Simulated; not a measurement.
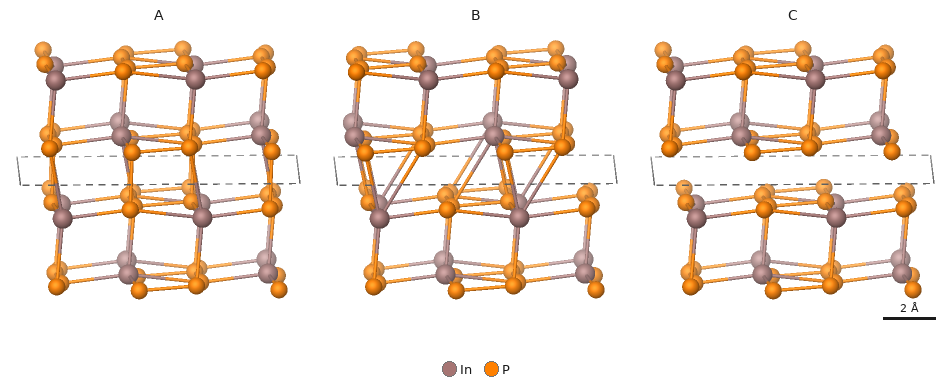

Frames of a one-coordinate scan of solid InP$_{3}$ (R-3m). The picture is a ball-and-stick view of the layers on both sides of the dashed plane, seen from the side, nearly along that plane.

Level of theory: DFT PBEsol, scalar-relativistic, plane waves, PAW. (plane-wave cutoff 420 eV; k-point mesh 7 × 7 × 4; occupations gaussian; smearing width 0.15 eV; no spin polarisation). Energies (free energies at the smearing named) are counted from the relaxed crystal.

### Which coordinate changes from frame to frame?

The crystal above a cut along the (1 0 1) plane of the conventional cell (between a plane of P below and one of P above, 2.21 Å apart) is slid rigidly by fractions of an in-plane lattice vector 5.40 Å long (a generalised stacking fault). In the frames the slip is 0.00 (A), 0.40 (B), 0.90 (C). One cut stands in each cell, which starts 10.8 Å high; nothing is relaxed, and the dashed outline marks the cut. Their energies are 0 mJ/m², 1145 mJ/m², 310 mJ/m².

Cost: 10 of the runs behind this (PBEsol single point; inputs of 16 atoms) needed 28 to 51 s of wall time each (median 39 s), on 2 threads of Intel Xeon 6975P-C (Granite Rapids). The hosts were shared with other jobs. The program was a development build.
